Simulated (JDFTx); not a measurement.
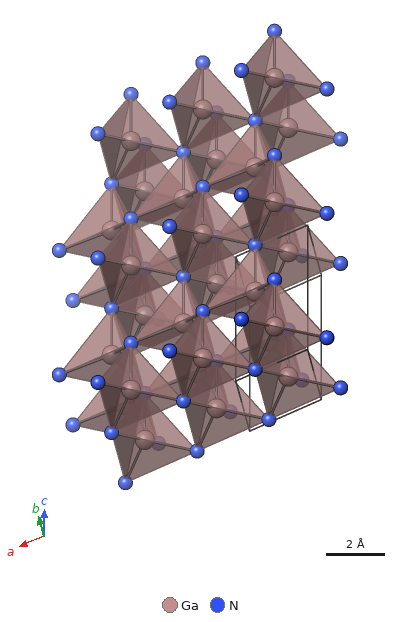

*The structure as given in the input (polyhedral view of the cell of the calculation, repeated 3 × 2 × 2, seen at an oblique angle; polyhedra are completed across the faces of the cell). An atom can appear more than once, as a periodic image.*

GaN: band-structure run

System: GaN (P6₃mc, 4 atoms in the cell).
Method: Kohn-Sham DFT of a periodic cell, LDA, PseudoDojo-SR-LDA-0.4.1-standard, no spin polarisation (JDFTx 1.7.0 (patched build)).

The structure derives from an entry of the Crystallography Open Database.

Log:
```
*************** JDFTx 1.7.0 (patched build) ***************

Input parsed successfully to the following command list (including defaults):
[... the input with its defaults ...]

---------- Initializing the Grid ----------
R =
[      6.00933     -3.00466            0  ]
[            0      5.20423            0  ]
[            0            0      9.76233  ]
unit cell volume = 305.306
G =
[    1.04557   0.603661         -0  ]
[          0    1.20732          0  ]
[          0         -0   0.643616  ]
Minimum fftbox size, Smin = [  52  52  84  ]
Chosen fftbox size, S = [  54  54  84  ]

---------- Initializing tighter grid for wavefunction operations ----------
R =
[      6.00933     -3.00466            0  ]
[            0      5.20423            0  ]
[            0            0      9.76233  ]
unit cell volume = 305.306
G =
[    1.04557   0.603661         -0  ]
[          0    1.20732          0  ]
[          0         -0   0.643616  ]
Minimum fftbox size, Smin = [  36  36  60  ]
Chosen fftbox size, S = [  36  36  60  ]

---------- Exchange Correlation functional ----------
Initalized Slater LDA exchange.
Initalized Perdew-Wang LDA correlation.

---------- Setting up pseudopotentials ----------
Width of ionic core gaussian charges (only for fluid interactions / plotting) set to 0

Reading pseudopotential file 'pseudo/Ga.upf':
  'Ga' pseudopotential, 'SLA  PW   NOGX NOGC' functional
  Generated using ONCVPSP code by D. R. Hamann
  13 valence electrons, 3 orbitals, 6 projectors, 1001 radial grid points, with lMax = 2
    3D    l: 2   occupation: 10.0   eigenvalue: -0.713198
    4S    l: 0   occupation:  2.0   eigenvalue: -0.337001
    4P    l: 1   occupation:  1.0   eigenvalue: -0.100440
  Core radius for overlap checks: 1.84 bohrs.

Reading pseudopotential file 'pseudo/N.upf':
  'N' pseudopotential, 'SLA  PW   NOGX NOGC' functional
  Generated using ONCVPSP code by D. R. Hamann
  5 valence electrons, 2 orbitals, 4 projectors, 1001 radial grid points, with lMax = 1
    2S    l: 0   occupation:  2.0   eigenvalue: -0.676963
    2P    l: 1   occupation:  3.0   eigenvalue: -0.266038
  Core radius for overlap checks: 1.31 bohrs.

Initialized 2 species with 4 total atoms.

Folded 50 k-points by 1x1x1 to 50 k-points.

---------- Setting up k-points, bands, fillings ----------
No reducable k-points.
Computing the number of bands and number of electrons
Calculating initial fillings.
nElectrons:  36.000000   nBands: 25   nStates: 50

----- Setting up reduced wavefunction bases (one per k-point) -----
average nbasis = 3971.500 , ideal nbasis = 3969.208

---------- Setting up ewald sum ----------
Optimum gaussian width for ewald sums = 2.132122 bohr.
Real space sum over 1089 unit cells with max indices [  5  5  4  ]
Reciprocal space sum over 2873 terms with max indices [  6  6  8  ]

---------- Allocating electronic variables ----------
Reading n from file 'run.n' ... done
Initializing wave functions:  linear combination of atomic orbitals

----------- Band structure minimization -------------
Minimization will be done independently for each quantum number.

---- Minimization of quantum number:     0  [ +0.0000000 +0.0000000 +0.0000000 ]  0.040000000 ----
BandDavidson: Iter:   0  Eband: +0.227220902560411
BandDavidson: Iter:   1  Eband: +0.214273230113938  dEband: -1.294767e-02
BandDavidson: Iter:   2  Eband: +0.212556947010547  dEband: -1.716283e-03
BandDavidson: Iter:   3  Eband: +0.212293719267332  dEband: -2.632277e-04
[... 715 lines of inner loops ...]
BandDavidson: Iter:  11  Eband: +0.199442807031042  dEband: -1.126097e-06
BandDavidson: Iter:  12  Eband: +0.199442371479982  dEband: -4.355511e-07
BandDavidson: Converged (dEband<1.000000e-06)
	FillingsUpdate:  mu: +0.421390569  nElectrons: 36.000000

Dumping 'bands.eigStats' ...
	eMin: -0.201656 at state 17 ( [ +0.000000 +0.000000 +0.000000 ] spin 0 )
	HOMO: +0.383455 at state 0 ( [ +0.000000 +0.000000 +0.000000 ] spin 0 )
	mu  : +0.421391
	LUMO: +0.457352 at state 17 ( [ +0.000000 +0.000000 +0.000000 ] spin 0 )
	eMax: +0.894416 at state 31 ( [ +0.333333 +0.333333 +0.500000 ] spin 0 )
	HOMO-LUMO gap: +0.073897
	Optical gap  : +0.073897 at state 17 ( [ +0.000000 +0.000000 +0.000000 ] spin 0 )
Done!
```

The run was set up as follows.

Input file:
```
lattice \
    6.0093290763    -3.0046645382     0.0000000000 \
    0.0000000000     5.2042316397     0.0000000000 \
    0.0000000000     0.0000000000     9.7623251598
coords-type Lattice
ion Ga     0.6666666667     0.3333333333     0.5000000000 1
ion Ga     0.3333333333     0.6666666667     0.0000000000 1
ion N      0.6666666667     0.3333333333     0.8750000000 1
ion N      0.3333333333     0.6666666667     0.3750000000 1

ion-species pseudo/Ga.upf
ion-species pseudo/N.upf
elec-cutoff 42 336
elec-ex-corr lda-PW
elec-smearing Fermi 0.0018374661
elec-n-bands 25
electronic-minimize nIterations 30 energyDiffThreshold 1e-06
davidson-band-ratio 1.3
forces-output-coords Cartesian
include path.kpoints
symmetries none
fix-electron-density run.$VAR

dump-name bands.$VAR
dump End Ecomponents EigStats BandEigs Kpoints Forces
```

File path.kpoints:
```
kpoint +0.0000000000 +0.0000000000 +0.0000000000 0.020000000000
kpoint +0.0833333333 +0.0000000000 +0.0000000000 0.020000000000
kpoint +0.1666666667 +0.0000000000 +0.0000000000 0.020000000000
kpoint +0.2500000000 +0.0000000000 +0.0000000000 0.020000000000
kpoint +0.3333333333 +0.0000000000 +0.0000000000 0.020000000000
kpoint +0.4166666667 +0.0000000000 +0.0000000000 0.020000000000
kpoint +0.5000000000 +0.0000000000 +0.0000000000 0.020000000000
kpoint +0.4444444444 +0.1111111111 +0.0000000000 0.020000000000
kpoint +0.3888888889 +0.2222222222 +0.0000000000 0.020000000000
kpoint +0.3333333333 +0.3333333333 +0.0000000000 0.020000000000
kpoint +0.2916666667 +0.2916666667 +0.0000000000 0.020000000000
kpoint +0.2500000000 +0.2500000000 +0.0000000000 0.020000000000
kpoint +0.2083333333 +0.2083333333 +0.0000000000 0.020000000000
kpoint +0.1666666667 +0.1666666667 +0.0000000000 0.020000000000
kpoint +0.1250000000 +0.1250000000 +0.0000000000 0.020000000000
kpoint +0.0833333333 +0.0833333333 +0.0000000000 0.020000000000
kpoint +0.0416666667 +0.0416666667 +0.0000000000 0.020000000000
kpoint +0.0000000000 +0.0000000000 +0.0000000000 0.020000000000
kpoint +0.0000000000 +0.0000000000 +0.1666666667 0.020000000000
kpoint +0.0000000000 +0.0000000000 +0.3333333333 0.020000000000
kpoint +0.0000000000 +0.0000000000 +0.5000000000 0.020000000000
kpoint +0.0714285714 +0.0000000000 +0.5000000000 0.020000000000
kpoint +0.1428571429 +0.0000000000 +0.5000000000 0.020000000000
kpoint +0.2142857143 +0.0000000000 +0.5000000000 0.020000000000
kpoint +0.2857142857 +0.0000000000 +0.5000000000 0.020000000000
kpoint +0.3571428571 +0.0000000000 +0.5000000000 0.020000000000
kpoint +0.4285714286 +0.0000000000 +0.5000000000 0.020000000000
kpoint +0.5000000000 +0.0000000000 +0.5000000000 0.020000000000
kpoint +0.4583333333 +0.0833333333 +0.5000000000 0.020000000000
kpoint +0.4166666667 +0.1666666667 +0.5000000000 0.020000000000
kpoint +0.3750000000 +0.2500000000 +0.5000000000 0.020000000000
kpoint +0.3333333333 +0.3333333333 +0.5000000000 0.020000000000
kpoint +0.2962962963 +0.2962962963 +0.5000000000 0.020000000000
kpoint +0.2592592593 +0.2592592593 +0.5000000000 0.020000000000
kpoint +0.2222222222 +0.2222222222 +0.5000000000 0.020000000000
kpoint +0.1851851852 +0.1851851852 +0.5000000000 0.020000000000
kpoint +0.1481481481 +0.1481481481 +0.5000000000 0.020000000000
kpoint +0.1111111111 +0.1111111111 +0.5000000000 0.020000000000
kpoint +0.0740740741 +0.0740740741 +0.5000000000 0.020000000000
kpoint +0.0370370370 +0.0370370370 +0.5000000000 0.020000000000
kpoint +0.0000000000 +0.0000000000 +0.5000000000 0.020000000000
kpoint +0.5000000000 +0.0000000000 +0.5000000000 0.020000000000
kpoint +0.5000000000 +0.0000000000 +0.3750000000 0.020000000000
kpoint +0.5000000000 +0.0000000000 +0.2500000000 0.020000000000
kpoint +0.5000000000 +0.0000000000 +0.1250000000 0.020000000000
kpoint +0.5000000000 +0.0000000000 +0.0000000000 0.020000000000
kpoint +0.3333333333 +0.3333333333 +0.0000000000 0.020000000000
kpoint +0.3333333333 +0.3333333333 +0.1666666667 0.020000000000
kpoint +0.3333333333 +0.3333333333 +0.3333333333 0.020000000000
kpoint +0.3333333333 +0.3333333333 +0.5000000000 0.020000000000
```

Launch command:
```bash
jdftx -c 1 -i bands.in -o bands.out
```

Key numbers:

```csv
quantity,value
outcome,converged
space group (tolerance 0.01 Å),P6₃mc (186)
electrons treated,36
gap on the band path,2.01 eV
hardware,"1 thread of Intel Xeon @ 2.50GHz (Skylake/Cascade Lake), 32 GiB of memory available, shared host"
wall time,58 s
peak memory,0.15 GiB
```
